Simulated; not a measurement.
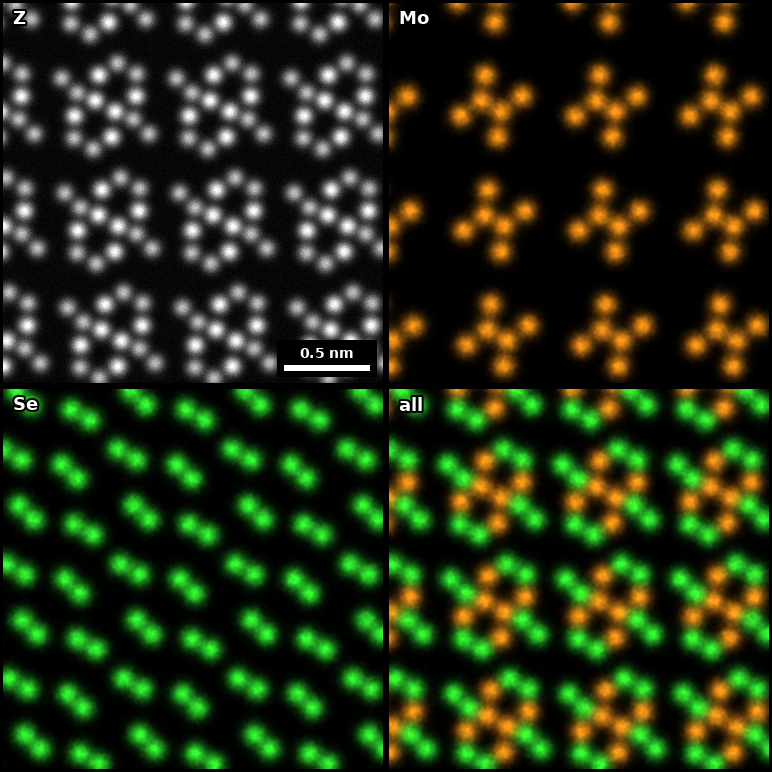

A crystal along [211]. Panel Z: Simulation: incoherent imaging, intensity Z^1.8 per atom, probe width 0.75 Å, thin sample. The display is stretched by a gamma of 0.8; percentages refer to the linear signal. Shot noise was added. The other panels are simulated element maps (the number of atoms of one element along the beam, blurred by 1.0 Å, with counting noise; each on its own scale, no channelling); the last overlays them.

Question: Describe the distribution of the elements over the columns.

Answer: The projected cell (6.76 × 6.76 Å, 92°) holds 14 columns: 8 of Se and 6 of Mo. No column is shared by two of the mapped elements. The brightest columns of the Z-contrast image hold Mo.

The crystal is Mo3Se4 (R-3, No. 148). Model: the geometry relaxed with DFT PBE, scalar-relativistic, plane waves, PAW.

Run time: the PBE cell relaxation behind this (14 atoms in its input) took 3.8 min on 4 threads of Arm Neoverse V2, with a peak memory of 1.7 GiB. The host was shared, so the time is rough. The program was a development build.
